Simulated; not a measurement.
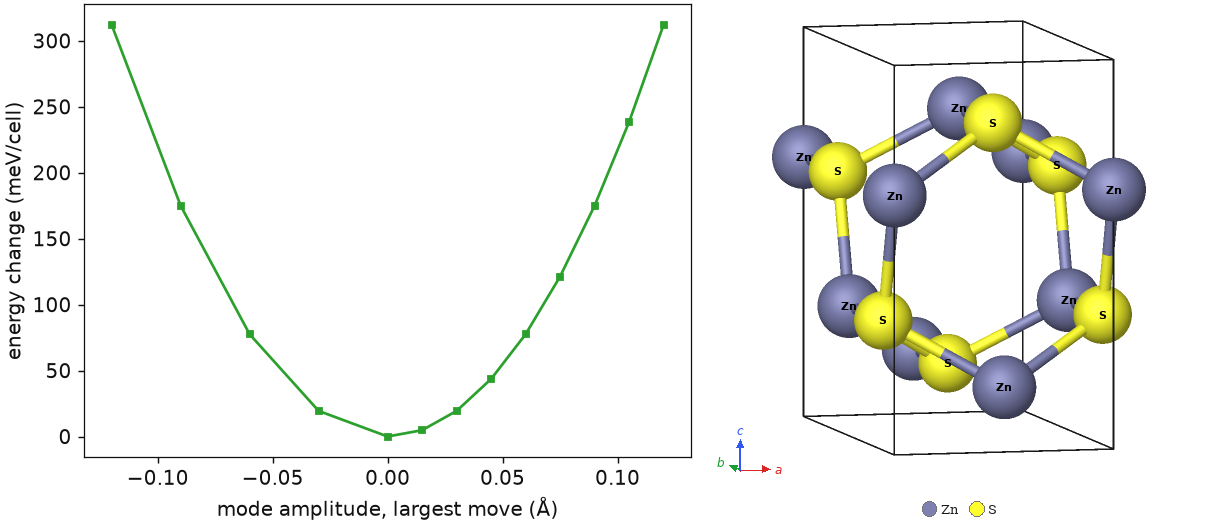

The picture above shows the energy change against mode amplitude for ZnS, space group P6_3mc (No. 186). The cell is drawn beside the plot.

Starting cell:
```xyz
8
Lattice="-3.8067 0.0000 0.0000 0.0000 0.0000 -6.2457 0.0000 -6.5934 0.0000" Properties=species:S:1:pos:R:3 pbc="T T T"
Zn   -1.9034   -1.0989   -6.2121
Zn    0.0000   -4.3956   -6.2121
Zn    0.0000   -2.1978   -3.0892
Zn   -1.9034   -5.4945   -3.0892
S    -1.9034   -1.0989   -3.8748
S     0.0000   -4.3956   -3.8748
S     0.0000   -2.1978   -0.7519
S    -1.9034   -5.4945   -0.7519
```

Displacement pattern for amplitude 1 (x, y, z for each atom, in the order of the cell):
```
atom     x      y      z
 Zn1  0.00  -0.06   0.20
 Zn2  0.00   0.06  -0.11
 Zn3  0.00  -0.06  -0.20
 Zn4  0.00   0.06   0.11
  S5  0.00  -0.68  -0.74
  S6  0.00   0.68   0.00
  S7  0.00  -0.68   0.74
  S8  0.00   0.68   0.00
```

Computed with an electronic-structure code: a normal mode of the cell frozen into a crystal at growing amplitude, by plane-wave density functional theory with PAW datasets, free energies less that of the undisturbed cell, pressure positive in compression; scalar-relativistic. Level: r2SCAN, no spin polarisation.

```tsv
setting	value
wave cutoff	500 eV
k mesh	6×4×4
occupations	Gaussian
smearing width	0.05 eV
k shift	(0, 0, 0) (mesh steps)
start	relaxed
```

The points at mode amplitude −0.09, −0.03, 0.06 and 0.12 follow from computed ones by symmetry.

From this curve and the settings, what does the calculation give for the force along the mode, pressure and gap on the k mesh at the same points?

The force along the mode falls from 5.2 eV/Å at mode amplitude −0.120 Å to −5.2 eV/Å at 0.120 Å, and changes sign near 0.000 Å. The pressure goes from 0.689 GPa at mode amplitude −0.120 Å to 0.689 GPa at 0.120 Å, not monotonically, with a low of −0.032 GPa at 0.000 Å. The gap on the k mesh stays open and runs from 2.721 eV at mode amplitude −0.120 Å to 2.721 eV at 0.120 Å, with its largest value, 2.776 eV, at 0.000 Å.

```tsv
mode amplitude, largest move (Å)	force along the mode (eV/Å)	pressure (GPa)	gap on the k mesh (eV)
-0.120	5.2	0.689	2.721
-0.090	3.9	0.372	2.745
-0.060	2.6	0.147	2.762
-0.030	1.3	0.012	2.772
0.000	0.0	-0.032	2.776
0.015	-0.6	-0.021	2.775
0.030	-1.3	0.012	2.772
0.045	-1.9	0.068	2.768
0.060	-2.6	0.147	2.762
0.075	-3.2	0.248	2.754
0.090	-3.9	0.372	2.745
0.105	-4.6	0.519	2.734
0.120	-5.2	0.689	2.721
```

Time and hardware: 9 of the runs behind this (r2SCAN single point; inputs of 8 atoms) needed 19 to 37 s of wall time each (median 23 s), on 2 threads of virtual AMD Turin (Zen 5). Launch command: `dft run input.yaml --threads 2 --pin off --max-ram 5120MiB --backend cpu --events-out ev --progress --plain --runs-dir out`. The hosts were shared with other jobs. The program was a development build.
